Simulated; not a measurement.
Structure data:

```xyz
6
Lattice="4.2426 0.0000 0.0000 0.0000 4.2426 0.0000 0.0000 0.0000 6.0000" Properties=species:S:1:pos:R:3 pbc="T T T"
Al    2.1213    0.0000    1.7250
Al    0.0000    2.1213    1.5000
Au    0.0000    0.0000    0.0000
Al    0.0000    2.1213    4.7250
Al    2.1213    0.0000    4.5000
Au    2.1213    2.1213    3.0000
```

Question: Summarise the structure in words.

Answer: The structure is one of Al₂Au. The structure has Imm2 (No. 44) symmetry and a body-centred orthorhombic lattice. Counting shared atoms by their share gives 4 Al, 2 Au, or 6 atoms. Each Al has four Au and one Al (2.48 to 2.73 Å to Au, 2.78 Å to Al). Au is coordinated by eight Al in a distorted cubic arrangement at 2.48 to 2.73 Å. The bonds build a three-dimensional framework.

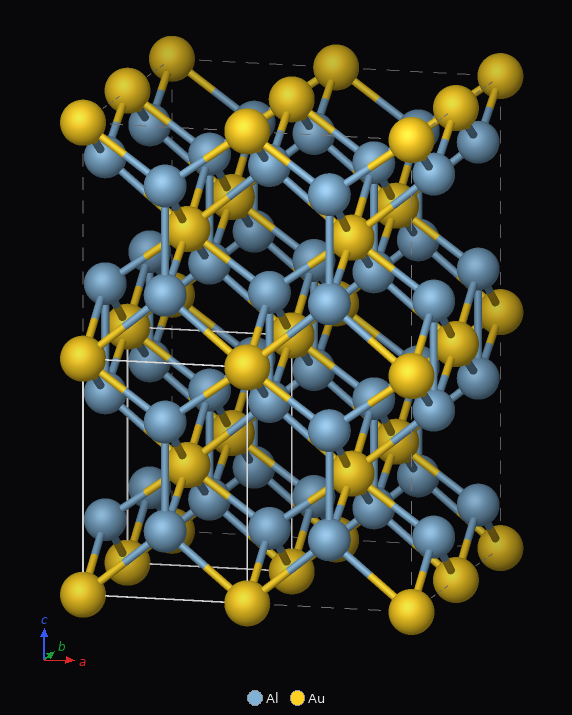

Drawn in the ball-and-stick manner and seen slightly off an axis. One conventional unit cell is drawn solid; the view covers 2×2×2 cells. Colours: aluminium light blue, gold yellow.

The model was built from a structure as deposited in the Crystallography Open Database. The cell was then strained or its atoms displaced on purpose. It went into a calculation with the program.

At this level of theory the run's own cell isn't at rest (compressed, at 5 GPa and force components up to 1.3 eV/Å), so its distances can differ from those at equilibrium, the more so the softer the solid.

The PBE single point behind this (3 atoms in its input) took 5.2 s on one thread (processor not recorded). The program was a development build.
